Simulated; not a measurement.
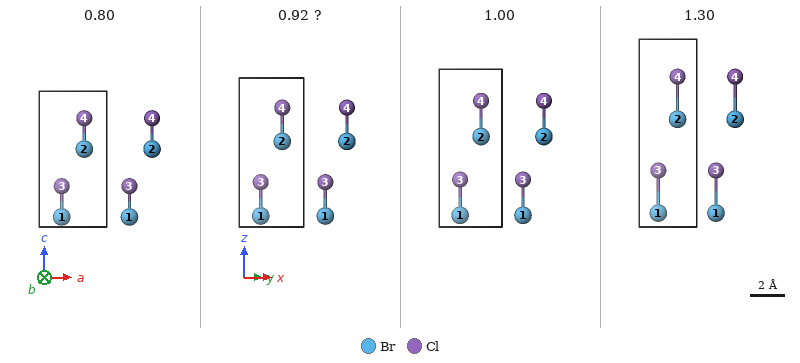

Energy scan for a crystal of BrCl (P6_3mc), in which the ratio of the cell's length along z to its lengths across, counted as 1 for the reference, is changed at fixed volume (a c/a path), with the atoms kept at their fractional coordinates. x, y and z are the Cartesian axes of the input. Style: ball-and-stick. Shown: the cell of the calculation, repeated 2 × 1 × 1 with one cell outlined, along the b axis.

Computed with an electronic-structure code, DFT PBEsol, scalar-relativistic, plane waves, PAW. Set-up: plane-wave cutoff 420 eV; k-point mesh 9 × 9 × 4; occupations gaussian; smearing width 0.05 eV; no spin polarisation. Energies (free energies at the smearing named) are counted from the cell as listed in its source, which wasn't relaxed.

```json
{"axial ratio over its reference value": "0.80", "ΔE (meV/atom)": "552"}
{"axial ratio over its reference value": "0.85", "ΔE (meV/atom)": "258"}
{"axial ratio over its reference value": "0.92", "ΔE (meV/atom)": "?"}
{"axial ratio over its reference value": "0.96", "ΔE (meV/atom)": "7"}
{"axial ratio over its reference value": "1.00", "ΔE (meV/atom)": "0"}
{"axial ratio over its reference value": "1.05", "ΔE (meV/atom)": "29"}
{"axial ratio over its reference value": "1.10", "ΔE (meV/atom)": "87"}
{"axial ratio over its reference value": "1.20", "ΔE (meV/atom)": "256"}
{"axial ratio over its reference value": "1.30", "ΔE (meV/atom)": "450"}
```

**One row is withheld. What is its energy?**

A straight line between the two neighbours gives 98 meV/atom. A cubic through the four nearest rows (0.80, 0.85, 0.96, 1.00) gives, with Lagrange weights, (−0.1400)(552) + (0.4655)(258) + (0.9545)(7) + (−0.2800)(0) = 50 meV/atom. The calculation gives 52 meV/atom, so the cubic is 2 meV/atom too low and the straight line 46 meV/atom too high, as the curve bends upwards here.

The whole profile:

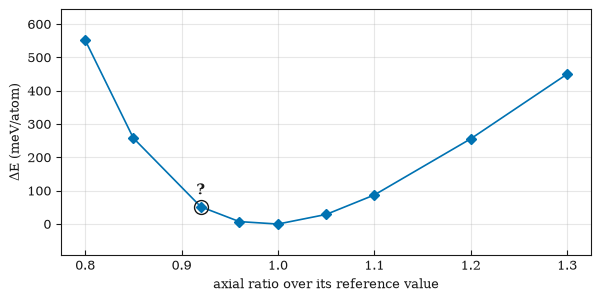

Time and hardware: 9 of the runs behind this (PBEsol single point; inputs of 4 atoms) took 15 to 20 s of wall time each (median 17 s), on one thread (processor not recorded). The program was a development build.
